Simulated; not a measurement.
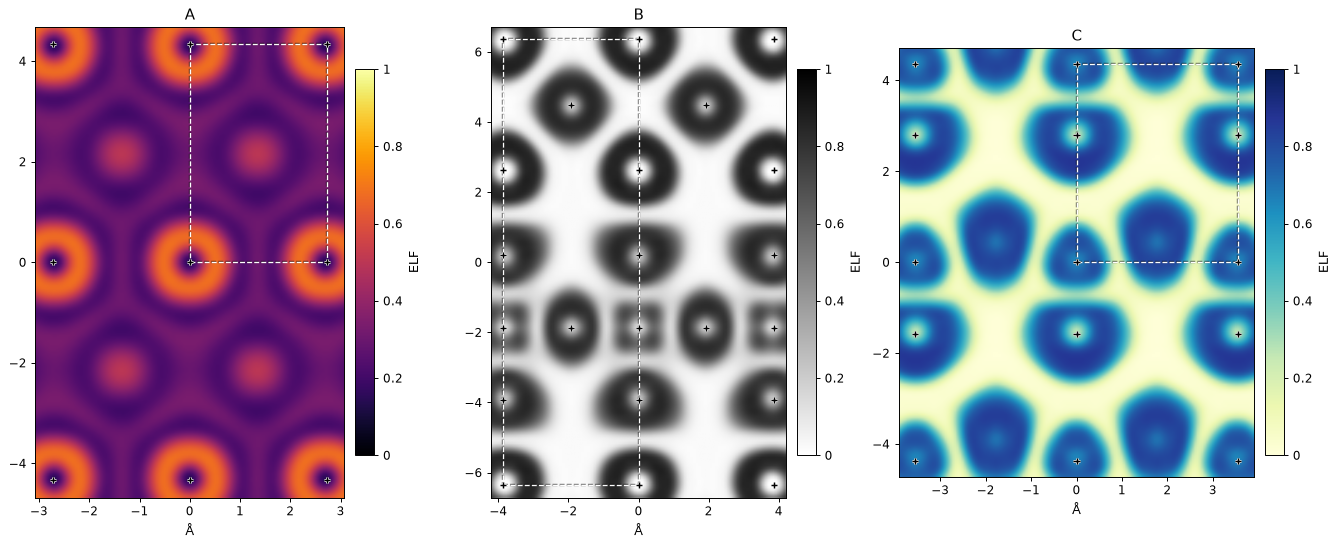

The ELF of 3 systems, each on a plane through atoms (crosses mark nuclei in the plane).

Level of theory: DFT, PBE, PAW, plane waves, scalar-relativistic.

System 1: V$_{2}$O$_{5}$, the (010) plane of the conventional cell. Space group Pmmn; not relaxed (largest force 0.4 eV/Å); computed pressure about 4 GPa in this cell; the program warned that a starting moment wasn't kept; spin-polarised, but the moments vanished.

System 2: Ru, the (010) plane of the conventional cell. Space group P6₃/mmc; computed pressure about −3 GPa in this cell; computed without spin polarisation.

```
Ru
1.0
     2.72400    0.00000    0.00000
    -1.36200    2.35905    0.00000
     0.00000    0.00000    4.33200
Ru
2
Cartesian
  0.0000 1.5727 1.0830
  1.3620 0.7863 3.2490
```

System 3: Sr$_{2}$RuO$_{4}$, the (100) plane of the conventional cell. Space group I4/mmm; computed pressure about 4 GPa in this cell; spin-polarised.

```
Sr Ru O
1.0
     3.86030    0.00000    0.00000
     0.00000    3.86030    0.00000
     0.00000    0.00000   12.72900
Sr Ru O
4 2 8
Direct
  0.00000 0.00000 0.14684
  0.50000 0.50000 0.64684
  0.50000 0.50000 0.35316
  0.00000 0.00000 0.85316
  0.50000 0.50000 0.00000
  0.00000 0.00000 0.50000
  0.00000 0.50000 0.00000
  0.50000 0.00000 0.50000
  0.50000 0.00000 0.00000
  0.00000 0.50000 0.50000
  0.00000 0.00000 0.33810
  0.50000 0.50000 0.83810
  0.50000 0.50000 0.16190
  0.00000 0.00000 0.66190
```

Question: Match each panel to its system.

Answer: Panel A is system 2, Ru: the plane holds Ru. Ru–Ru (2.72 Å): the ELF is about 0.30 at the midpoint. Panel B is system 3, Sr$_{2}$RuO$_{4}$: the plane holds Sr, Ru and O. Ru–O (1.93 Å): the ELF peaks at about 0.80 in the valence shell of O, 0.6 Å from its nucleus, and is about 0.15 at the midpoint: no shared electron pair shows on this line. Panel C is system 1, V$_{2}$O$_{5}$: the plane holds V and O. V–O (1.58 Å): the ELF peaks at about 0.75 in the valence shell of O, 0.5 Å from its nucleus, and is about 0.35 at the midpoint.

Timing: 3 timed runs behind this (inputs of 2 to 14 atoms) needed 0.44 to 64 s of wall time each, on 2 threads of various AMD EPYC and Intel Xeon processors. Launch command: `dft run input.yaml --threads 2 --pin off --max-ram 5120MiB --backend cpu --events-out ev --progress --plain --runs-dir out`. The hosts were shared with other jobs. The program was a development build.
